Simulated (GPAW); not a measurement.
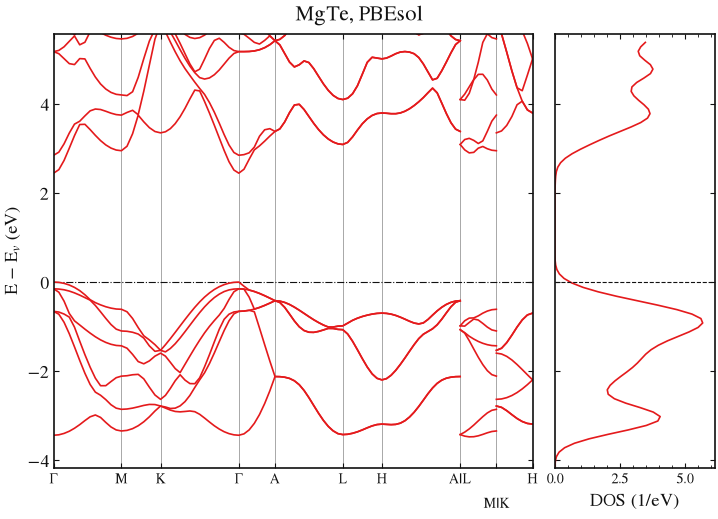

Describe the figure.

Band structure and density of states of wurtzite MgTe, space group P6_3mc (No. 186), 4 atoms in the cell (a = 4.520 Å, c = 7.330 Å (hexagonal axes)). Level of theory: PBEsol, PAW data sets generated in the run's folder for this functional, no spin polarisation, no spin-orbit coupling, 7×7×4 k mesh, 800 eV cutoff; code GPAW 26.7.0. Energies are counted from the top of the valence band. The DOS curve is built from the levels of the k mesh with Gaussians 0.55 eV wide, which also blur the band edges; ripples of that width can come from the mesh.

The bands leave a gap. The gap along this path is 2.44 eV and direct: both edges lie at Γ. The top valence level at Γ is a single band, not degenerate (spin aside). The next level lies only 0.15 eV lower. The top valence band spans 1.5 eV and the lowest conduction band 1.9 eV. The direct gaps are 3.56 eV at M, 3.80 eV at A and 4.07 eV at L.

Spin-orbit coupling is left out, which matters for Te. LDA, GGA and most meta-GGA functionals understate gaps.

Run time: the PBEsol band structure behind this (4 atoms in its input) took 4.1 min of wall time on one thread of Intel Xeon 6975P-C (Granite Rapids). The host was shared, so the time is rough.
